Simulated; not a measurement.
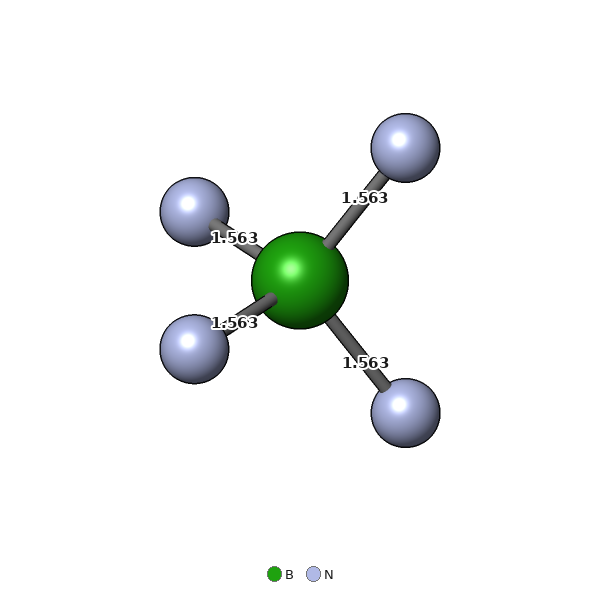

The surroundings of site B1 (at 0.250, 0.750, 0.250) in BN in space group F-43m, with bond lengths in Å.

The cell is taken from coordinates from a relaxation with DFT r2SCAN, scalar-relativistic, plane waves, PAW.

```
B N
1.0
     3.60963    0.00000    0.00000
     0.00000    3.60963    0.00000
     0.00000    0.00000    3.60963
B N
4 4
Direct
  0.25000 0.75000 0.25000
  0.25000 0.25000 0.75000
  0.75000 0.75000 0.75000
  0.75000 0.25000 0.25000
  0.50000 0.50000 0.50000
  0.50000 0.00000 0.00000
  0.00000 0.50000 0.00000
  0.00000 0.00000 0.50000
```

Bond valence s = exp((R0 − d)/b), R0 fitted to published crystal structures with b = 0.37 Å; R0 in Å: B3+–N 1.483.

Q: Calculate the bond-valence sum of B1 from the bonds drawn.

A: 4 × 0.806 = 3.22 v.u., against a formal valence of 3: overbonded (bonds short for this ion) by 0.22.

Q: And over the whole structure?

A:
```json
{"site": "B1", "x, y, z": "0.250, 0.750, 0.250", "formal valence": "+3", "bond-valence sum": "3.44", "difference": "0.44"}
{"site": "N1", "x, y, z": "0.500, 0.500, 0.500", "formal valence": "−3", "bond-valence sum": "3.44", "difference": "0.44"}
```

These sums include all anions within 5 Å. The global instability index (root mean square of the differences over all atoms) is 0.44 v.u.: above 0.2, which by the usual rule of thumb marks a strained structure, or a parameter that doesn't suit the bond.
